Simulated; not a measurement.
System: a (001) slab cut from Cu₃Sn (Pmmn), ended by Sn planes, 24 atoms in the cell. Starting structure of the relaxation:

```cif
data_structure
_symmetry_space_group_name_H-M 'P 1'
_symmetry_Int_Tables_number 1
_cell_length_a 4.3032
_cell_length_b 5.5440
_cell_length_c 28.2223
_cell_angle_alpha 90.000
_cell_angle_beta 90.000
_cell_angle_gamma 90.000
_cell_volume 673.29
loop_
_atom_site_label
_atom_site_type_symbol
_atom_site_fract_x
_atom_site_fract_y
_atom_site_fract_z
_atom_site_occupancy
Sn1 Sn 0.00000 0.00000 0.26575 1
Cu1 Cu 0.00000 0.50000 0.27517 1
Cu2 Cu 0.50000 0.25424 0.29951 1
Cu3 Cu 0.50000 0.74576 0.29951 1
Cu4 Cu 0.00000 0.75424 0.35271 1
Cu5 Cu 0.00000 0.24576 0.35271 1
Cu6 Cu 0.50000 0.00000 0.37705 1
Sn2 Sn 0.50000 0.50000 0.38647 1
Sn3 Sn 0.00000 0.00000 0.43964 1
Cu7 Cu 0.00000 0.50000 0.44906 1
Cu8 Cu 0.50000 0.25424 0.47340 1
Cu9 Cu 0.50000 0.74576 0.47340 1
Cu10 Cu 0.00000 0.75424 0.52660 1
Cu11 Cu 0.00000 0.24576 0.52660 1
Cu12 Cu 0.50000 0.00000 0.55094 1
Sn4 Sn 0.50000 0.50000 0.56036 1
Sn5 Sn 0.00000 0.00000 0.61353 1
Cu13 Cu 0.00000 0.50000 0.62295 1
Cu14 Cu 0.50000 0.25424 0.64729 1
Cu15 Cu 0.50000 0.74576 0.64729 1
Cu16 Cu 0.00000 0.75424 0.70049 1
Cu17 Cu 0.00000 0.24576 0.70049 1
Cu18 Cu 0.50000 0.00000 0.72483 1
Sn6 Sn 0.50000 0.50000 0.73425 1
```

DFT PBE, scalar-relativistic, plane waves, PAW, no spin polarisation, 8×6×1 k mesh, 420 eV cutoff, Gaussian smearing of 0.1 eV.

What does the potential across the slab give for the work function?

The work function is 4.43 eV, the same on both faces. The two vacuum levels agree, so the slab has no net dipole along its normal. The outermost atoms are 13.5 Å apart, which leaves 14.7 Å of vacuum in a cell 28.2 Å high.

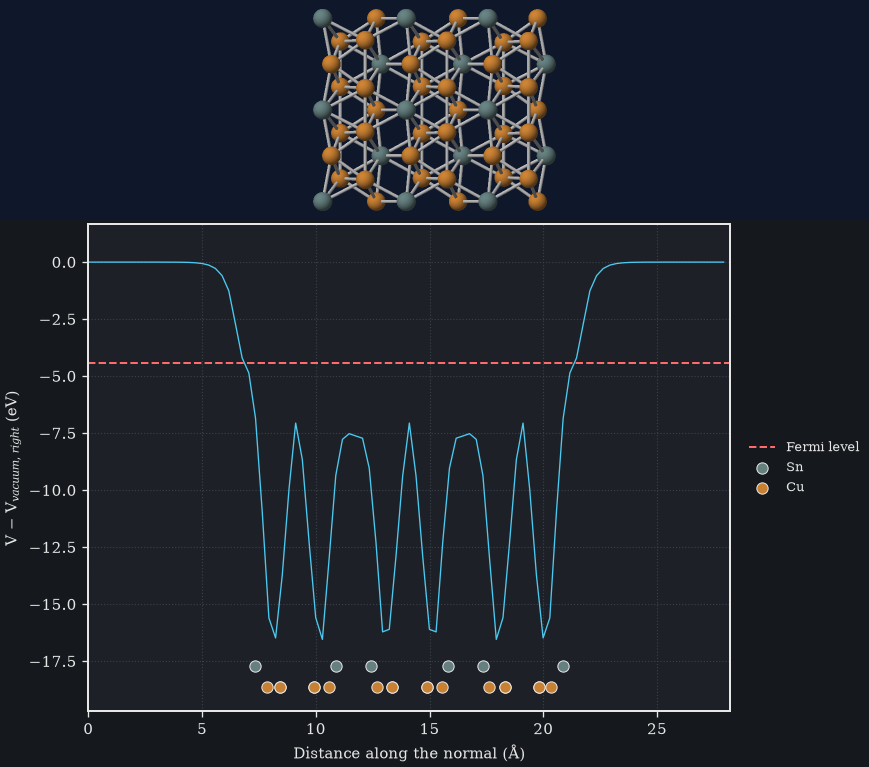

Plane-averaged electrostatic potential energy of an electron across the slab; circles at the bottom mark the heights of the atoms (positions after relaxation). The structure is drawn too.

Run time: the PBE relaxation behind this (24 atoms in its input) took 3.9 min (wall time) on 4 threads of AMD EPYC 9R45 (Zen 5), with a peak memory of 4.8 GiB. Launch command: `dft run input.yaml --threads 4 --pin off --max-ram 10240MiB --backend cpu --events-out ev --progress --plain --runs-dir out`. The host was shared with other jobs. The program was a development build.
